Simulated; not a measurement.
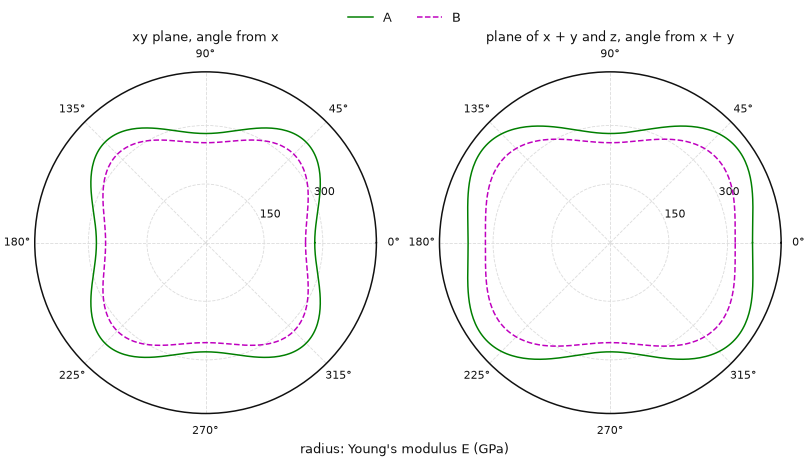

The figure compares two calculations of the directional Young's modulus. The first is for BAs, space group F-43m (No. 216).

The given structure:
```
CELL_PARAMETERS angstrom
0.00000 2.36778 2.36778
2.36778 0.00000 2.36778
2.36778 2.36778 0.00000
ATOMIC_POSITIONS crystal
B 0.00000 0.00000 0.00000
As 0.75000 0.75000 0.75000
```

Computed with an electronic-structure code: elastic stress-strain coefficients at zero temperature from small strains of the given cell, Voigt order xx yy zz yz xz xy, Cartesian axes of the cell vectors; plane waves with PAW datasets, Γ-centred k mesh. Level: PBEsol, no spin polarisation.

wave cutoff 420 eV; k mesh 10×10×10; occupations fixed; ions relaxed; strain amplitude 0.002.

In the second, the cell is compressed by 6.6 % in volume, to 12.39 Å³/atom.

> Which of A and B is the second calculation, and what did the change do?

A. The bulk modulus rises from 152.5 to 198.3 GPa (+30 %), the shear modulus rises from 132.9 to 145.2 GPa (+9.3 %), the least Young's modulus over all directions rises from 255.8 to 279.4 GPa (+9.2 %) and the largest rises from 348.6 to 404.8 GPa (+16 %). The shift of the bulk modulus amounts to a pressure derivative K′ = −d ln K/d ln V of 3.82.

For 13.27 Å³/atom, limits of the calculation: a crossing between the sampled k points may be missed.

For 12.39 Å³/atom, limits of the calculation: a crossing between the sampled k points may be missed; gap may have closed between mesh points.

Timing: of two timed runs behind this (PBEsol elastic-constant; inputs of 2 atoms), the shorter took 34 s of wall time and the longer 36 s, on one thread of Intel Xeon 6975P-C (Granite Rapids). Launch command: `dft run input.yaml --threads 1 --pin off --max-ram 3072MiB --backend cpu --events-out ev --progress --plain --runs-dir out`. The hosts were shared with other jobs. The program was a development build.
